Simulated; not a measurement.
## ScPt: one change and its effect

System: ScPt (2 atoms in the cell).
Method of run A: DFT r2SCAN, scalar-relativistic, plane waves, PAW, no spin polarisation.

The structure derives from an entry of the Crystallography Open Database. Text and figures count atoms from 1; the logs count them from 0 in places.

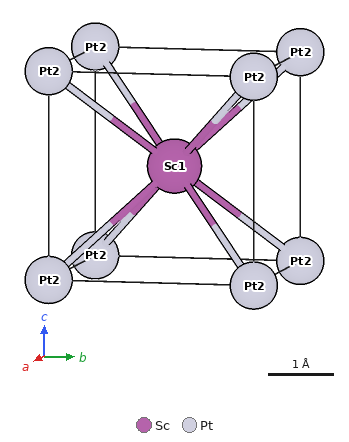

The input geometry (ball-and-stick view of the cell of the calculation, seen slightly off an axis; atoms are numbered from 1 in the order of the input). An atom can appear more than once, as a periodic image.

Input, run A:
```yaml
crystal:
  lattice:
    - [3.27, 0.0, 0.0]
    - [0.0, 3.27, 0.0]
    - [0.0, 0.0, 3.27]
  atoms:
    - { symbol: Sc, position: [0.5, 0.5, 0.5] }
    - { symbol: Pt, position: [0.0, 0.0, 0.0] }
basis:
  ecutwfc: 500
kpoints:
  mp_grid: { grid: [14, 14, 14] }
hamiltonian:
  xc: r2scan
scf:
  occupations: { method: gaussian, width: 0.15 }
output:
  forces: true
  stress: true
  eigenvalues: true
  write_density: true
  write_potential: true
  elf: true
  volumetric_format: npy
```

Launched with:
```bash
dft run input.yaml --threads 1 --pin off --max-ram 2560MiB --backend cpu --events-out ev --progress --plain --runs-dir out
```

Hardware: 1 thread of Arm Neoverse V1, 24 GiB of memory available, shared host.

Output, shortened to warnings, some set-up lines, iterations and results (run A):
```
Basis set: ecut = 500 eV, 895 PW (Γ), exchange–correlation on 96×96×96 points (64 copies of the dense FFT grid, shifted against one another)
Symmetry: 48 space group operations
k-points: 120 of 2744
Initial density: superposition of atomic densities (neutral atoms: chi_scale 0, normalization atom), corrected by the library's trained network
[...]
SCF iter   1: F=—  HF=-14680.015891 eV  |F-HF|=—  |Δ(HF+E_count)|=         —  Δρ=1.99e-2  dr2=2.47e-1  dr2_τ=2.93e-2  ethr=1.77e-3  ⟨swp⟩=4.6  Hψ=8995  notcnv=0
SCF iter   2: F=—  HF=-14680.010390 eV  |F-HF|=—  |Δ(HF+E_count)|=   5.50e-3  Δρ=5.49e-3  dr2=1.72e-2  dr2_τ=6.30e-3  ethr=8.53e-4  ⟨swp⟩=2.0  Hψ=3709  notcnv=0  defer=35
SCF iter   3: F=—  HF=-14680.010713 eV  |F-HF|=—  |Δ(HF+E_count)|=   3.23e-4  Δρ=2.61e-3  dr2=1.92e-3  dr2_τ=3.01e-4  ethr=5.92e-5  ⟨swp⟩=2.0  Hψ=3661  notcnv=0  defer=35
SCF iter   4: F=—  HF=-14680.011224 eV  |F-HF|=—  |Δ(HF+E_count)|=   5.11e-4  Δρ=1.34e-3  dr2=6.08e-4  dr2_τ=4.81e-5  ethr=6.61e-6  ⟨swp⟩=2.5  Hψ=3434  notcnv=0  defer=35
SCF iter   5: F=—  HF=-14680.011247 eV  |F-HF|=—  |Δ(HF+E_count)|=   2.27e-5  Δρ=2.64e-4  dr2=2.05e-5  dr2_τ=2.72e-6  ethr=2.10e-6  ⟨swp⟩=2.0  Hψ=3050  notcnv=0  defer=35
SCF iter   6: F=—  HF=-14680.011273 eV  |F-HF|=—  |Δ(HF+E_count)|=   2.59e-5  Δρ=4.27e-5  dr2=5.74e-7  dr2_τ=7.90e-8  ethr=7.06e-8  ⟨swp⟩=2.0  Hψ=3097  notcnv=0  defer=35
SCF iter   7: F=-14680.011273 eV  HF=-14680.011273 eV  |F-HF|=2.64e-8  |Δ(HF+E_count)|=   6.13e-7  Δρ=9.73e-6  dr2=2.58e-8  dr2_τ=1.03e-9  ethr=3.45e-10  ⟨swp⟩=9.7  Hψ=14675  …
SCF 1 converged in 7 iterations: F = -14680.011273 eV  dr2 = 2.58e-8
SCF converged after 7 iterations
Free energy (F): -14680.011273 eV
Harris-Foulkes:  -14680.011273 eV  (|F-HF|=2.64e-8)
Internal energy: -14680.000545 eV  (E = F + TS)
E sigma→0 (E₀):  -14680.005909 eV
Entropy (-TS):   -0.010728 eV (-5.364 meV/atom)
Fermi energy:    17.165580 eV
--- Per-component energies (eV) ---
  E_band       = -360.769003
  E_kinetic    = 902.318697
  E_local      = -2501.549899  (includes V_loc(G=0)·N_el)
  E_nonlocal   = 280.896735
  E_hartree    = 914.758075
  E_xc         = -353.075725
  E_vxc        = -483.913549  (∫ρ·V_xc dr)
  E_paw        = -10443.704015  (= ΣΔE_a)
  E_vpaw       = -419.721945  (= ΣTr[D̂ρ^β])
  E_aug_tail   = 0.000149  (compensation charges beyond the density's cutoff)
  E_vtau       = 31.680451  (kinetic-family band-sum trace: ∫τ·v_τ [+ j·A + Jᵃ·Aᵃ] dr)
  E_ewald      = -3479.174575
  E_core_change = -0.469986  (= ΣΔE_core)
  E_smearing   = -0.010728  (= −TS)
  E_closure    = -0.000000  (closes the sum)
  Σ components = -14680.011273   (vs F -14680.011273, Δ=0.00e0)
--- Forces (eV/Å), atoms counted from 1 ---
  atom   1  Sc     0.00000000    -0.00000000    -0.00000000
  atom   2  Pt    -0.00000000     0.00000000     0.00000000
  max |Σ_I F_I| component: 1.04e-29 eV/Å
--- Stress (GPa, compression-positive) ---
        2.058118      -0.000000       0.000000
       -0.000000       2.058118       0.000000
        0.000000       0.000000       2.058118
  P = ⅓ Tr σ = 2.0581 GPa (20.581 kbar)
```

For run B the input was changed thus:
```diff
-  mp_grid: { grid: [14, 14, 14] }
+  mp_grid: { grid: [16, 16, 16] }
```

Predict how the results change.

The free energy of run B is 0.08 meV per atom lower, which measures how much it depends on this numerical setting. The number of SCF iterations is the same. The irreducible k-points go from 120 to 165.

Output, shortened to warnings, some set-up lines, iterations and results (run B):
```
Basis set: ecut = 500 eV, 895 PW (Γ), exchange–correlation on 96×96×96 points (64 copies of the dense FFT grid, shifted against one another)
Symmetry: 48 space group operations
k-points: 165 of 4096
Initial density: superposition of atomic densities (neutral atoms: chi_scale 0, normalization atom), corrected by the library's trained network
[...]
SCF iter   1: F=—  HF=-14680.014732 eV  |F-HF|=—  |Δ(HF+E_count)|=         —  Δρ=1.97e-2  dr2=2.43e-1  dr2_τ=2.89e-2  ethr=1.77e-3  ⟨swp⟩=4.7  Hψ=12366  notcnv=0
SCF iter   2: F=—  HF=-14680.010362 eV  |F-HF|=—  |Δ(HF+E_count)|=   4.37e-3  Δρ=5.46e-3  dr2=1.64e-2  dr2_τ=6.35e-3  ethr=8.39e-4  ⟨swp⟩=2.0  Hψ=5095  notcnv=0  defer=54
SCF iter   3: F=—  HF=-14680.010844 eV  |F-HF|=—  |Δ(HF+E_count)|=   4.82e-4  Δρ=2.60e-3  dr2=1.85e-3  dr2_τ=2.93e-4  ethr=5.67e-5  ⟨swp⟩=2.0  Hψ=5020  notcnv=0  defer=54
SCF iter   4: F=—  HF=-14680.011387 eV  |F-HF|=—  |Δ(HF+E_count)|=   5.43e-4  Δρ=1.39e-3  dr2=6.56e-4  dr2_τ=5.17e-5  ethr=6.37e-6  ⟨swp⟩=2.4  Hψ=4686  notcnv=0  defer=54
SCF iter   5: F=—  HF=-14680.011409 eV  |F-HF|=—  |Δ(HF+E_count)|=   2.21e-5  Δρ=2.74e-4  dr2=2.12e-5  dr2_τ=2.78e-6  ethr=2.26e-6  ⟨swp⟩=2.0  Hψ=4204  notcnv=0  defer=54
SCF iter   6: F=—  HF=-14680.011437 eV  |F-HF|=—  |Δ(HF+E_count)|=   2.76e-5  Δρ=4.32e-5  dr2=6.18e-7  dr2_τ=7.76e-8  ethr=7.30e-8  ⟨swp⟩=2.1  Hψ=4410  notcnv=0  defer=54
SCF iter   7: F=-14680.011437 eV  HF=-14680.011437 eV  |F-HF|=2.56e-8  |Δ(HF+E_count)|=   6.01e-7  Δρ=9.82e-6  dr2=2.75e-8  dr2_τ=9.15e-10  ethr=3.45e-10  ⟨swp⟩=9.8  Hψ=20235 …
SCF 1 converged in 7 iterations: F = -14680.011437 eV  dr2 = 2.75e-8
SCF converged after 7 iterations
Free energy (F): -14680.011437 eV
Harris-Foulkes:  -14680.011437 eV  (|F-HF|=2.56e-8)
Internal energy: -14680.000718 eV  (E = F + TS)
E sigma→0 (E₀):  -14680.006078 eV
Entropy (-TS):   -0.010720 eV (-5.360 meV/atom)
Fermi energy:    17.207637 eV
--- Per-component energies (eV) ---
  E_band       = -360.888903
  E_kinetic    = 902.269173
  E_local      = -2501.354737  (includes V_loc(G=0)·N_el)
  E_nonlocal   = 280.861227
  E_hartree    = 914.619041
  E_xc         = -353.066959
  E_vxc        = -483.896886  (∫ρ·V_xc dr)
  E_paw        = -10443.684048  (= ΣΔE_a)
  E_vpaw       = -419.687163  (= ΣTr[D̂ρ^β])
  E_aug_tail   = 0.000149  (compensation charges beyond the density's cutoff)
  E_vtau       = 31.676800  (kinetic-family band-sum trace: ∫τ·v_τ [+ j·A + Jᵃ·Aᵃ] dr)
  E_ewald      = -3479.174575
  E_core_change = -0.469986  (= ΣΔE_core)
  E_smearing   = -0.010720  (= −TS)
  E_closure    = -0.000000  (closes the sum)
  Σ components = -14680.011437   (vs F -14680.011437, Δ=0.00e0)
--- Forces (eV/Å), atoms counted from 1 ---
  atom   1  Sc     0.00000000     0.00000000     0.00000000
  atom   2  Pt    -0.00000000     0.00000000     0.00000000
  max |Σ_I F_I| component: 1.28e-29 eV/Å
--- Stress (GPa, compression-positive) ---
        1.974828       0.000000       0.000000
        0.000000       1.974828       0.000000
        0.000000       0.000000       1.974828
  P = ⅓ Tr σ = 1.9748 GPa (19.748 kbar)
```

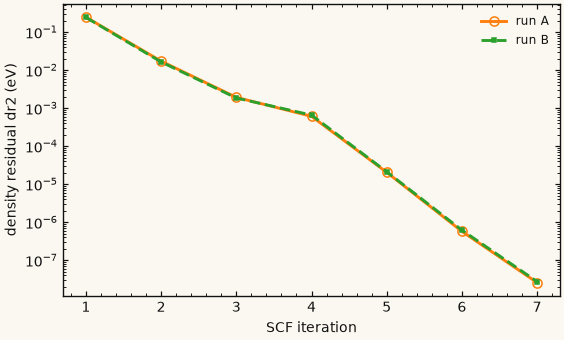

Convergence of the two runs: density residual dr2 against the SCF iteration. Run A takes 7 iterations in all, and run B takes 7.

The two runs side by side:

| quantity | run A | run B |
| --- | --- | --- |
| outcome | converged | converged |
| free energy per atom (eV) | −7340.0056 | −7340.0057 |
| energy per atom, smearing taken to zero (eV) | −7340.0030 | −7340.0030 |
| gap on the mesh (eV) | 0.00 | 0.00 |
| pressure (GPa) | 2.06 | 1.97 |
| largest force (eV/Å) | 0.000 | 0.000 |
| SCF iterations | 7 | 7 |
| irreducible k-points | 120 | 165 |
| plane waves at Γ | 895 | 895 |
| wall time (shared host) | 11 s | 15 s |

For both runs: Spin–orbit coupling is left out, which matters for Pt.
